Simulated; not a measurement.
```xyz
10
Lattice="4.0596 0.0000 0.0000 0.0000 4.0596 0.0000 0.0000 0.0000 11.6733" Properties=species:S:1:pos:R:3 pbc="T T T"
Sr    0.0000    0.0000    0.0000
Sr    2.0298    2.0298    5.8366
As    0.0000    0.0000    7.5719
As    2.0298    2.0298    1.7352
As    0.0000    0.0000    4.1014
As    2.0298    2.0298    9.9380
Co    2.0298    0.0000    2.9183
Co    0.0000    2.0298    8.7550
Co    0.0000    2.0298    2.9183
Co    2.0298    0.0000    8.7550
```

Space group I4/mmm; a cell that goes back to a database of computed crystals (as listed there, or changed since), not necessarily the ambient phase; computed pressure about −8 GPa in this cell; spin-polarised.

Level of theory: Kohn-Sham DFT of a periodic cell, PBEsol, built-in PAW.

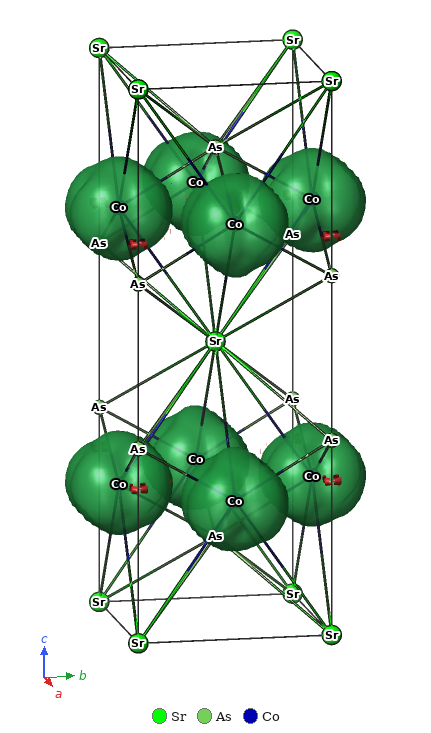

SrCo₂As₂. Isosurfaces of the spin density at +0.006 (green) and −0.006 e/Å³ (red), seen slightly off an axis. Sticks mark near contacts.

Core electrons are frozen (PAW), and the valence fields are smoothed inside the atomic spheres.

Which atoms carry the moments, and with what signs?

Answer. The largest spin moments sit on Co: +0.6 μB (×4) in one cell of 10 atoms: parallel moments (a ferromagnetic arrangement) in this solution. The cell of the calculation (5 atoms) carries 1.2 μB of net spin moment.

The PBEsol single point behind this (5 atoms in its input) took 44 s of wall time on 2 threads of Arm Neoverse V2, with a peak memory of 0.78 GiB. Command: `dft run input.yaml --threads 2 --pin off --max-ram 5632MiB --backend cpu --events-out ev --progress --plain --runs-dir out`. The host was shared, so the time is rough. The program was a development build.
